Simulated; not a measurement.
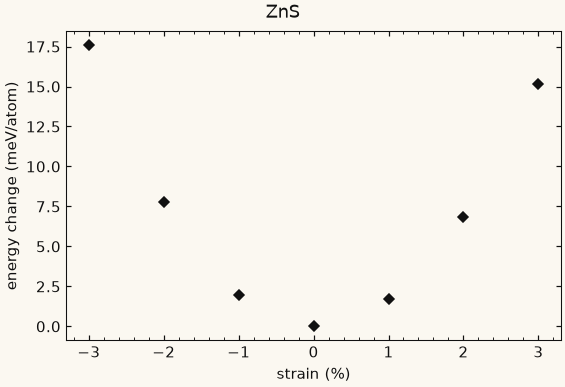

The plot gives the computed energy change against strain for ZnS, space group P6_3mc (No. 186).

Starting cell:
```
CELL_PARAMETERS angstrom
3.84407 0.00000 0.00000
-1.92203 3.32906 0.00000
0.00000 0.00000 6.30464
ATOMIC_POSITIONS crystal
Zn 0.33333 0.66667 0.00027
Zn 0.66667 0.33333 0.50027
S 0.33333 0.66667 0.37473
S 0.66667 0.33333 0.87473
```

Computed with an electronic-structure code: energy, stress and cell of a relaxed crystal along a series of strains, atoms and what the cell freedom names relaxed within the symmetry; plane waves with PAW datasets, Γ-centred k mesh; energies extrapolated to zero smearing. Level: PBE, no spin polarisation.

```tsv
setting	value
wave cutoff	420 eV
k mesh	12×12×4
occupations	Gaussian
smearing width	0.02 eV
strain kind	biaxial in the ab plane
cell freedom	length and tilt of c free
```

From this curve and the settings, what does the calculation give for the band gap, volume change and c/a at the same points?

The band gap stays open and runs from 2.071 eV at strain −3 % to 1.867 eV at 3 %, with its largest value, 2.093 eV, at −1 %. The volume change rises from −4.21 % at strain −3 % to 4.38 % at 3 %. The c/a falls from 1.7213 at strain −3 % to 1.5667 at 3 %.

```csv
strain (%),band gap (eV),volume change (%),c/a
-3,2.071,-4.21,1.7213
-2,2.092,-2.81,1.6936
-1,2.093,-1.40,1.6667
0,2.081,0.00,1.6401
1,2.052,1.47,1.6152
2,1.961,2.91,1.5905
3,1.867,4.38,1.5667
```

Wall-clock times with 4 atoms in the input: PBE single point, 2.3 s; PBE cell relaxation (6 runs), 10 to 16 s each. They ran on one thread of AMD EPYC 9R45 (Zen 5). Launch command: `dft run input.yaml --threads 1 --pin off --max-ram 2560MiB --backend cpu --events-out ev --progress --plain --runs-dir out`. Each time covers all that its run computed. The hosts were shared, so the times are rough. The program was a development build.
